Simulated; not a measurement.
System: SnS₂, space group P-3m1 (No. 164).

The given structure:
```cif
data_structure
_symmetry_space_group_name_H-M 'P 1'
_symmetry_Int_Tables_number 1
_cell_length_a 3.5099
_cell_length_b 3.5099
_cell_length_c 4.9386
_cell_angle_alpha 90.000
_cell_angle_beta 90.000
_cell_angle_gamma 120.000
_cell_volume 52.69
loop_
_atom_site_label
_atom_site_type_symbol
_atom_site_fract_x
_atom_site_fract_y
_atom_site_fract_z
_atom_site_occupancy
Sn1 Sn 0.00000 0.00000 0.00000 1
S1 S 0.66667 0.33333 0.29648 1
S2 S 0.33333 0.66667 0.70352 1
```

How it was computed, with an electronic-structure code: harmonic phonon frequencies at the zone centre with atoms at rest in the given cell, without the long-range term of polar modes, the three translations left out, imaginary frequencies are negative; plane waves with PAW datasets, Γ-centred k mesh. Level: PBEsol, no spin polarisation.

wave cutoff 420 eV; k mesh 12×12×8; occupations Fermi–Dirac; smearing width 0.15 eV; pressure 18 GPa; phonon method linear response.

Describe the result: the zone-centre optical phonon frequencies (the three acoustic modes are left out).

No frequency is imaginary, so the structure is stable to these displacements (zone-boundary modes weren't tested here). The highest mode lies at 354.8 cm⁻¹. The optical modes lie at 243.8 (×2), 291.3 (×2), 337.6, 354.8 cm⁻¹.

| frequency (cm⁻¹) |
| --- |
| 243.8 |
| 243.8 |
| 291.3 |
| 291.3 |
| 337.6 |
| 354.8 |

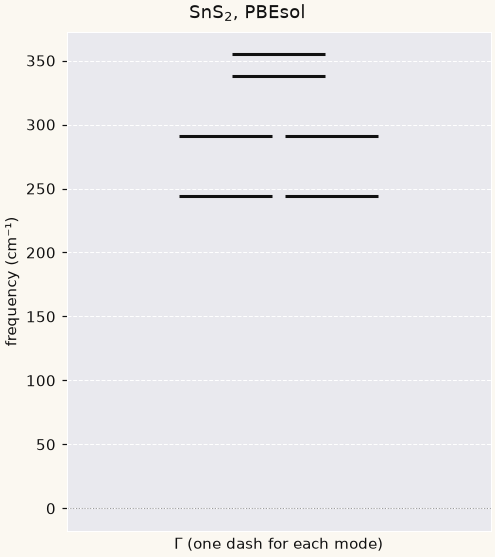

Caveats: metal sensitive to the k mesh.

Time and hardware: the PBEsol phonon run behind this took 3.2 min (wall time) on one thread of AMD EPYC 7R43 (Zen 3), with a peak memory of 1.2 GiB. The command was `dft run input.yaml --threads 1 --pin off --max-ram 3072MiB --backend cpu --events-out ev --progress --plain --runs-dir out`. The host was shared, so the time is rough. The program was a development build.
